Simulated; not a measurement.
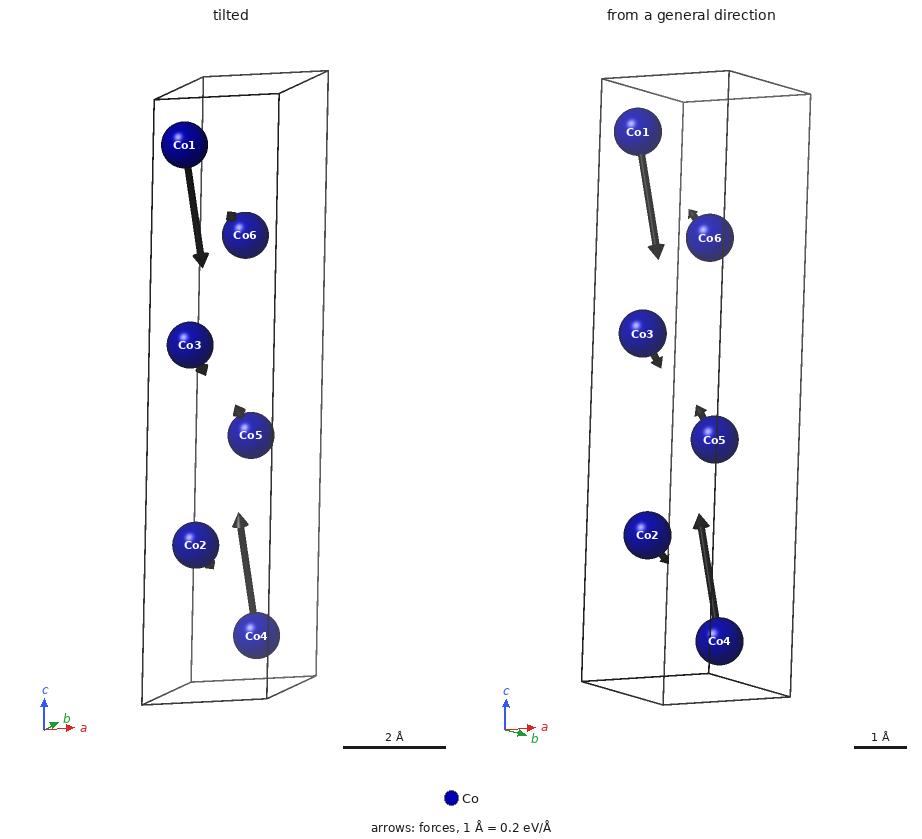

View slightly off an axis and from a general direction, drawn as a spheres-only model. The outline marks the simulation cell. The arrows are the computed forces on the atoms.

System: Co. The calculation used DFT PBE, scalar-relativistic, plane waves, PAW, with a 420 eV plane-wave basis, a 27×27×5 k-point grid, Gaussian smearing of 0.15 eV, collinear spins.

**Would an optimiser stop at this geometry?**

No. The atoms still feel forces of up to about 0.43 eV/Å, far above a usual threshold of 0.01 to 0.03 eV/Å.

**Which atom carries the strongest force?**

Co1 and Co4, about 0.43 eV/Å.

The starting point was a structure as deposited in the Crystallography Open Database. The cell was then strained or its atoms displaced on purpose. It was run through an electronic-structure code as a DFT input.

Timing: the PBE single point behind this (6 atoms in its input) needed 2.2 min of wall time on 2 threads of AMD EPYC 9R45 (Zen 5), with a peak memory of 4.3 GiB. The host was shared, so the time is rough. The program was a development build.
